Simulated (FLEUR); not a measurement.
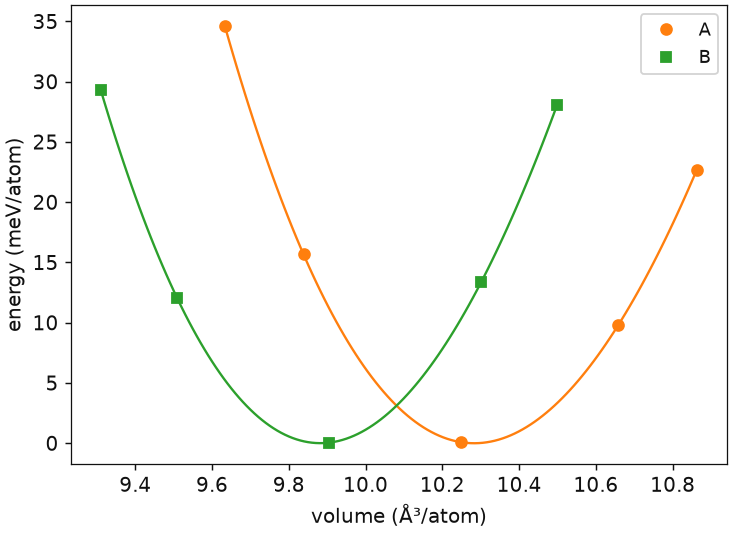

The figure compares two calculations of the energy against volume, each curve from its own zero. The first is for HfB₂, space group P6/mmm (No. 191).

The cell holds 3 atoms.

Method: all-electron LAPW DFT, no spin polarisation; energies at scaled volumes of the given cell, shape and fractions fixed, counted from the fit's minimum, third-order Birch-Murnaghan fit (FLEUR MaX-R8.1 (later development tree)). Level: r2SCAN.

| setting | value |
| --- | --- |
| k mesh | 10×10×8 |
| occupations | Fermi–Dirac |
| smearing width | 0.05 eV |
| potentials | all electron |
| program settings | basis FLAPW, kmax 4.68 1/bohr |

In the second, Hf is replaced by Zr on all its sites, which gives ZrB₂ in the same structure.

### Which of A and B is the second calculation, and what did the change do?

A. The equilibrium volume rises from 9.88 to 10.28 Å³/atom (+4.0 %) and the bulk modulus falls from 258 to 243 GPa (−5.8 %).

For both, limits of the calculation: the atomic fractions, and in a volume scan the shape, are frozen while scaling, which makes layered, chain and framework solids too stiff.

V0 and the bulk modulus come from third-order Birch–Murnaghan fits.
